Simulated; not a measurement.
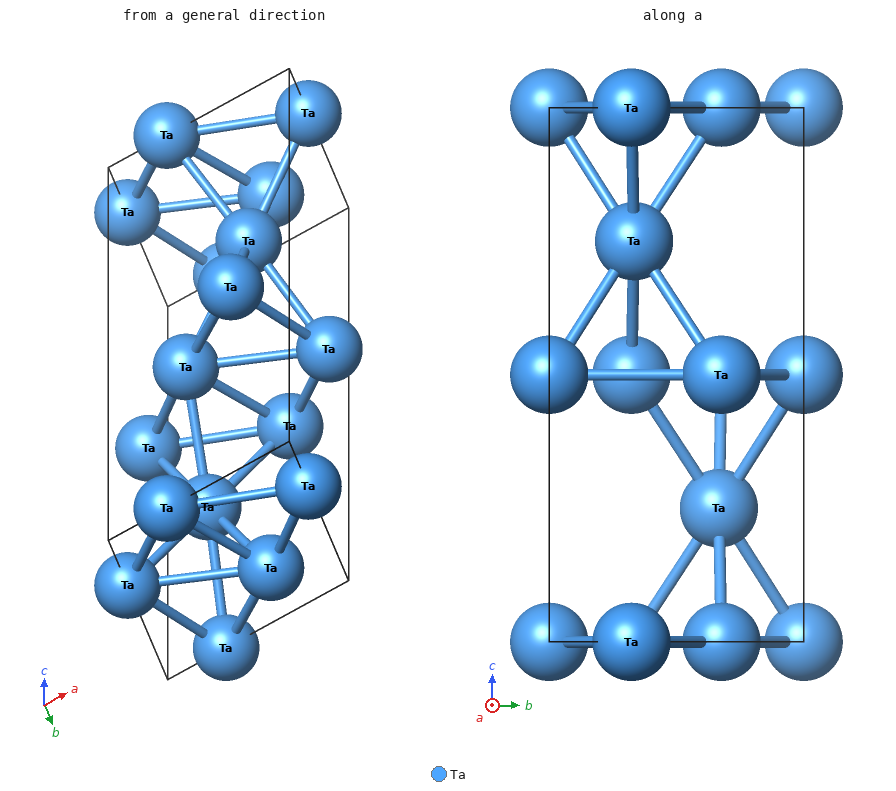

Shown here is a ball-and-stick view of the crystal, taken from a general direction and along the a axis. Lines trace the edges of the conventional unit cell.

The cell measures a = 4.970 Å, b = 4.970 Å, c = 9.038 Å, α = 90.00°, β = 90.00°, γ = 120.00°.

Bonds are drawn for Ta–Ta up to 3.12 Å (cut-off distances).

Question: Give the number of atoms in the outlined cell.

Answer: 8 (tantalum), counting shared atoms by their share.

Question: Identify the space group.

Answer: P6_322 (No. 182), with Ta on 6g and Ta on 2c.

Question: How far does the bonding extend?

Answer: The bonds build a three-dimensional framework.

Its origin is a structure listed in the Materials Project. The cell was then strained or its atoms displaced on purpose. A calculation with the program used it as input.

At this level of theory the run's own cell isn't at rest (stretched, at -8 GPa), so its distances can differ from those at equilibrium, the more so the softer the solid.

Timing: the PBEsol single point behind this (8 atoms in its input) needed 15 s (wall time) on 2 threads of Intel Xeon 6975P-C (Granite Rapids), with a peak memory of 0.92 GiB. The host was shared, so the time is rough. The program was a development build.
